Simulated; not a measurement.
# A point defect in ZrS2: what the electrons do

Supercell: a = 11.07 Å, b = 11.07 Å, c = 12.08 Å, α = 90.00°, β = 90.00°, γ = 120.00°.

Level of theory: DFT PBE, scalar-relativistic, plane waves, PAW.

Core electrons are frozen (PAW), so the maps are meaningful between the atoms, not at the nuclei.

Part 1: The defect

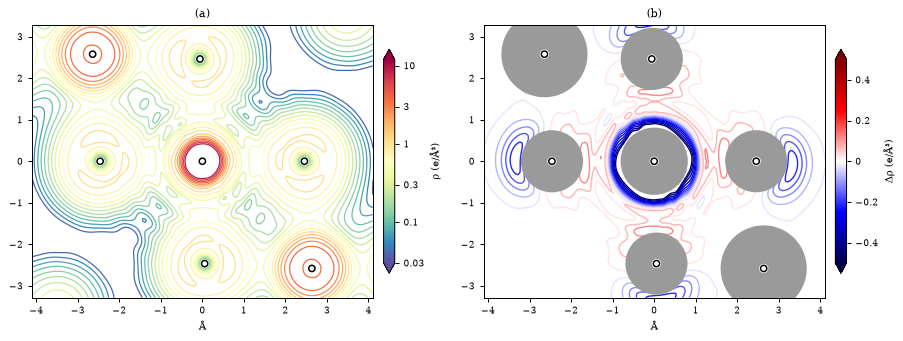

A point defect in ZrS2, in a 54-site supercell (relaxed): (a) valence pseudo-density and (b) its difference from the perfect crystal, on a plane through the defect site (centre) and two of its neighbours; periodic copies of the defect may show near the edges. Circles mark nuclei; grey discs cover the cores in (b).

Host space group P-3m1; k mesh 3×3×1, Gaussian smearing of 0.05 eV; spin-polarised. The host cell comes from a database of computed structures, not from a measurement. The defect started at one place with small seeded moments; other sites and spin states weren't tried.

Which defect is it: interstitial H, a sulfur vacancy or Ge on a zirconium site?

Ge on a zirconium site: the site holds an atom whose density differs from that of its host twins. Counted by group, the number of valence electrons is unchanged (the map also holds the semicore shells that the PAW files keep).

Part 2: States near the Fermi level

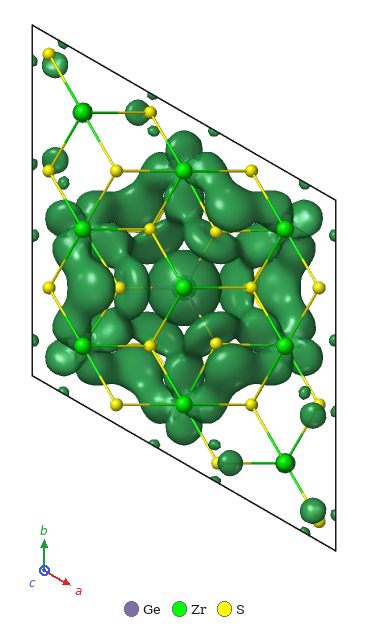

Ge on a zirconium site in ZrS2 (54-site supercell, relaxed). Density of the Kohn–Sham states between +0.06 and +0.67 eV from the Fermi level (set midway between the highest filled and lowest empty level), scaled to one electron: green surface at 0.004 1/Å³, in the supercell (defect at the centre) seen along the c axis.

Describe this state.

The summed density of these states is localised: about 70 % of it stands above the even share that like atoms far from the site hold, and about 50 % lies on the seven atoms within 2.5 Å of the site, out of 54. The largest shares are on the Ge atom at the site (10 %) and six S atoms 2.5 Å from the site (40 % together).
Shares are sums over atomic cells sized by the Bader volumes.
Projected on a minimal set of atomic orbitals, a measure other than the cells, its character is Zr 4d (50 %), S 3p (30 %) and Ge 4s (20 %).
The window holds 2 spin-orbitals, empty.
The perfect supercell's gap on this k mesh is 1.1 eV (semilocal functionals narrow gaps, and a coarse mesh can miss the band edges).

Part 3: Changing the charge

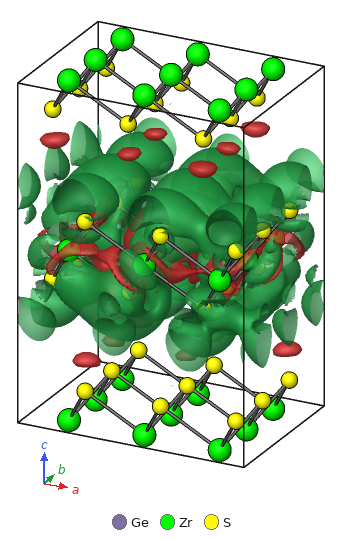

Ge on a zirconium site in ZrS2 (54-site supercell, charge −1 at the neutral defect's positions). Change of density from the neutral defect, for each electron added, positive where density is gained: green surfaces at +0.0015 and red ones at −0.0015 1/Å³, in the supercell (defect at the centre) seen slightly off an axis (the regions close to the nuclei are left out). Cores are masked to 0.8 Å (Ge), 1.0 Å (Zr) and 0.7 Å (S).

Host space group P-3m1; k mesh 3×3×1, Gaussian smearing of 0.05 eV; spin-polarised; the charge is compensated by a uniform background, with no correction for the cell's size. The host cell comes from a database of computed structures, not from a measurement. The defect started at one place with small seeded moments; other sites and spin states weren't tried.

Where does the charge come from or go?

The map is the change of the whole density, so it holds the host's screening as well as the carrier: about 35 % of it stands above the even share that like atoms far from the site hold, and about 30 % lies on the seven atoms within 2.5 Å of the site, out of 54. Shares are sums over atomic cells sized by the Bader volumes. Neither charge state keeps a moment in this calculation; in the one with an odd electron count both spins share partly filled bands, which isn't shown to be the ground state. The charged cell has no gap at its Fermi level and the moment changes by less than the charge: the charge is exchanged largely with partly filled bands or levels, so in this small cell it isn't a clean charge state of the defect, whatever the isolated defect does.

Time and hardware: 5 timed runs behind this (inputs of 54 atoms) took 8.9 s to 11 min of wall time each (median 4.6 min), on 8 threads of Arm Neoverse V2. Launch command: `dft run input.yaml --threads 8 --pin off --max-ram 16384MiB --backend cpu --events-out ev --progress --plain --runs-dir out`. The machines were shared with other jobs. The program was a development build.
